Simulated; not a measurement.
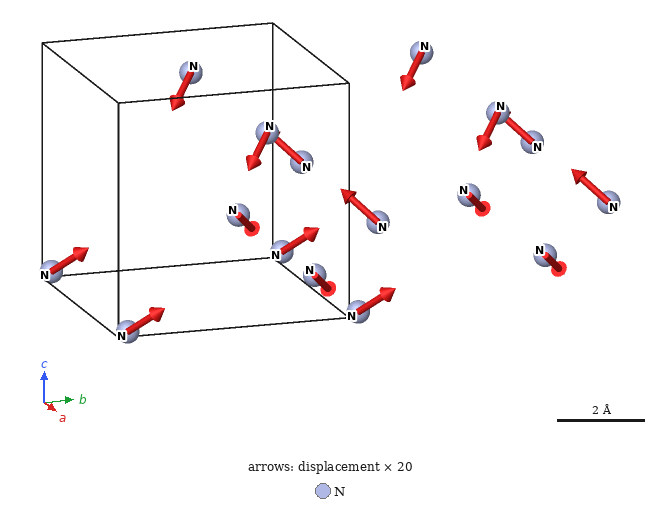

A symmetric starting cell of N. The red arrows show how the atoms are displaced, magnified 20 times. Besides, all lengths are scaled by +0.1 % (volume +0.3 %). A ball-and-stick model of the cell of the calculation, repeated 2 × 2 × 1 with one cell outlined, seen slightly off an axis.

Computed with DFT PBE, scalar-relativistic, plane waves, PAW. (plane-wave cutoff 420 eV; k-point mesh 8 × 8 × 8; occupations gaussian; smearing width 0.1 eV; no spin polarisation)

Question: How are the atoms displaced, and what does the calculation give?

Answer: Atoms are displaced by 0.06 Å relative to the cell. No relaxation follows. The starting cell wasn't computed here and needn't be at equilibrium, so the pressure needn't be due to the change alone. The pressure is −4.0 GPa (not all of it need come from the change, since the unchanged cell can be under pressure at this level too). The largest forces, 0.4 eV/Å, act on 4 N atoms of the calculation's cell. The forces point along the displacements, not back (cosine 1.00). The space group stays P2_13 (No. 198).

Timing: the PBE single point behind this (4 atoms in its input) took 12 s on one thread (processor not recorded). Command: `dft run input.yaml --threads 1 --pin off --max-ram 1331MiB --backend cpu --events-out ev --progress --plain --runs-dir out`. The program was a development build.
